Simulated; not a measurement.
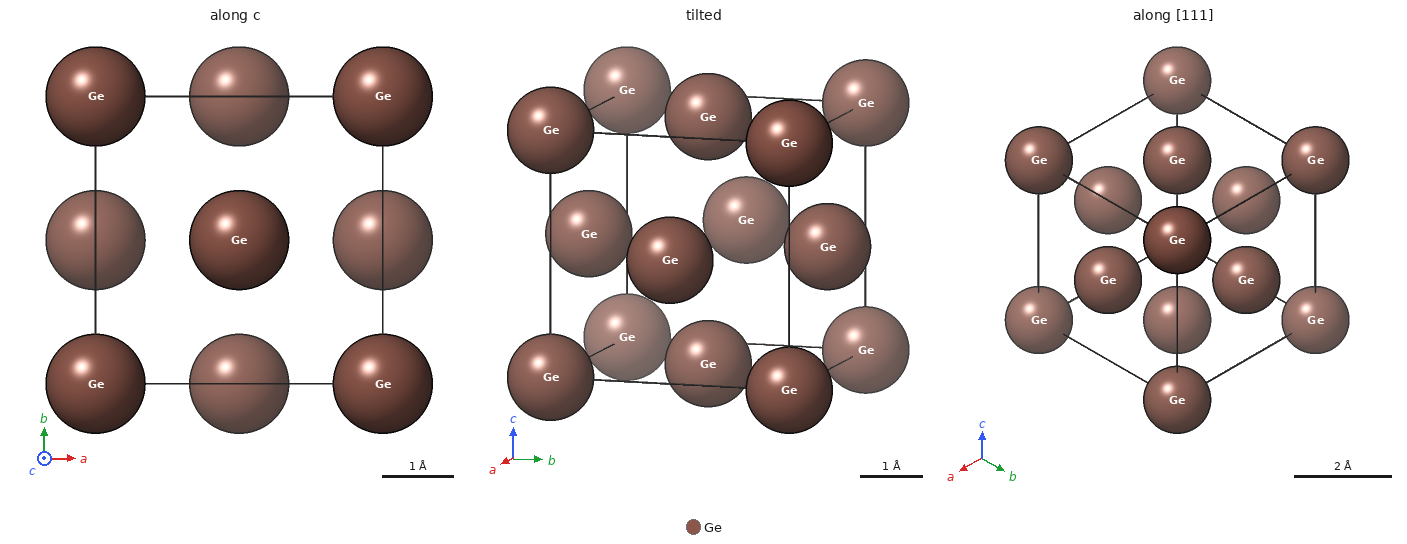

A spheres-only picture of a crystal structure, seen along the c axis, slightly off an axis and along [111]. One conventional unit cell is framed, with atoms on its boundary repeated.

Cell dimensions are a = 4.062 Å, b = 4.062 Å, c = 4.062 Å, α = 90.00°, β = 90.00°, γ = 90.00°.

**How many atoms does the cell contain?**

4 (germanium), counting shared atoms by their share.

**To which lattice type does it belong?**

Face-centred cubic.

**Space group?**

Fm-3m (No. 225), with Ge on 4a.

**Give the prototype.**

Face-centred cubic (Cu type).

The initial geometry was a structure listed in the Materials Project. The cell was then strained or its atoms displaced on purpose. A calculation with the program used it as input.

At this level of theory the cell isn't at rest (compressed, at 9 GPa), so its distances can differ from those at equilibrium, the more so the softer the solid.

Time and hardware: the PBEsol single point behind this took 5.7 s on one thread (processor not recorded). The command was `dft run input.yaml --threads 1 --pin off --max-ram 1331MiB --backend cpu --events-out ev --progress --plain --runs-dir out`. The program was a development build.
